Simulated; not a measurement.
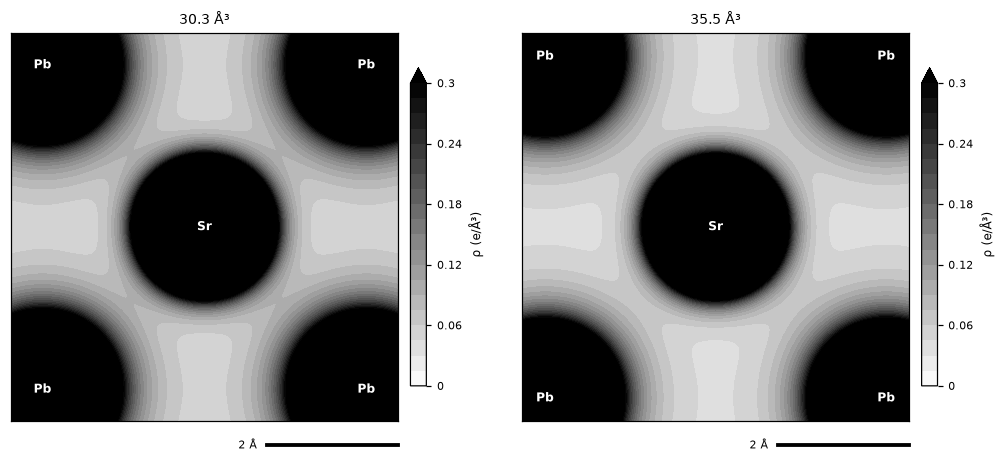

SrPb$_{3}$. The valence charge density (pseudo) of cells scaled evenly to different volumes (given per atom above each panel), on the (100) plane of each (indices in the axes of the cell below), at one length scale and on one colour scale.

Computed with DFT PBE, scalar-relativistic, plane waves, PAW.

The largest cell:

```
CELL_PARAMETERS angstrom
5.21350 0.00000 0.00000
0.00000 5.21350 0.00000
0.00000 0.00000 5.22220
ATOMIC_POSITIONS crystal
Sr 0.00000 0.00000 0.00000
Pb 0.50000 0.50000 0.00000
Pb 0.00000 0.50000 0.50000
Pb 0.50000 0.00000 0.50000
```

| volume (Å³/atom) | Sr–Pb contact in the plane (Å) | ρ at its midpoint (e/Å³) | pressure (GPa) | 
| --- | --- | --- | --- |
| 30.32 | 3.501 | 0.099 | 2.5 | 
| 32.26 | 3.574 | ? | ? | 
| 35.49 | 3.690 | 0.076 | −2.7 | 

**What values belong in the row with question marks?**

Over the known rows ln ρ falls by 1.40 per Å of Sr–Pb distance (the line through the two), which gives 0.089 e/Å³ at 3.574 Å; the calculation gives 0.089 e/Å³. For the pressure, a straight line in volume between the neighbouring rows gives 0.5 GPa; the calculation gives 0.0, lower because pressure rises ever faster on compression.

Wall times with 4 atoms in the input: PBE fixed-volume relaxation (2 runs), 34 to 41 s each; PBE cell relaxation, 66 s. They ran on one thread of Arm Neoverse V2. Each time covers all that its run computed. The hosts were shared with other jobs. The program was a development build.
